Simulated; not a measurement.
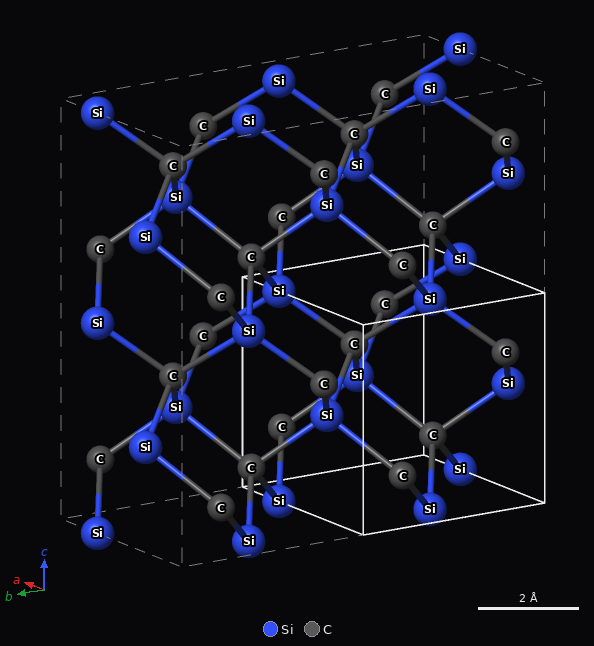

The figure gives a ball-and-stick picture of the atoms, viewed from a general direction. Shown are 1×2×2 repeats of the conventional unit cell, one of them outlined in solid lines. Cell: a = 4.380 Å, b = 4.380 Å, c = 4.380 Å, α = 90.00°, β = 90.00°, γ = 90.00°.

The stoichiometry is SiC. It is base-centred orthorhombic, space group C222_1 (No. 20). The cell comprises 4 formula units: 4 Si, 4 C. The Si atoms are each bonded to four C in a distorted tetrahedral arrangement at about 1.9 to 2.0 Å. Each C atom is coordinated by four Si in a distorted tetrahedral arrangement at about 1.9 to 2.0 Å. The bonds build a three-dimensional framework.

The model was built from a structure as deposited in the Crystallography Open Database. The cell was then strained or its atoms displaced on purpose. It was the input of a calculation with the program.

At this level of theory the cell isn't at rest (force components up to 2.9 eV/Å), so its distances can differ from those at equilibrium, the more so the softer the solid.

Run time: the PBE single point behind this (4 atoms in its input) took 11 s (wall time) on 2 threads of Intel Xeon at 2.5 GHz (Skylake/Cascade Lake), with a peak memory of 0.38 GiB. The host was shared with other jobs. The program was a development build.
